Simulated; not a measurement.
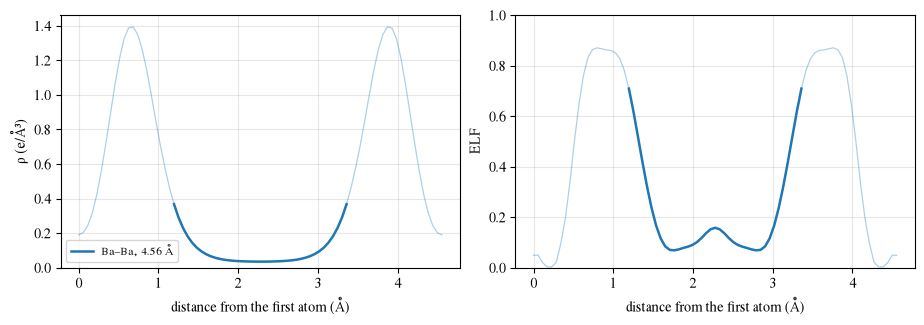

Ba. Valence pseudo-density and electron localisation function along straight lines between neighbouring atoms. Thin, pale parts lie inside the atomic spheres.

Space group Fm-3m.

Theory: DFT r2SCAN, scalar-relativistic, plane waves, PAW.

Core electrons are frozen (PAW), and the valence fields are smoothed inside the atomic spheres.

What can be read from the curves?

Ba–Ba (4.56 Å): the density is about 0.03 e/Å³ at the midpoint; the ELF is about 0.15 at the midpoint; no shared electron pair shows on this line.

The r2SCAN cell relaxation behind this took 30 s of wall time on one thread of Arm Neoverse V2, with a peak memory of 0.58 GiB. The host was shared, and the program was a development build.
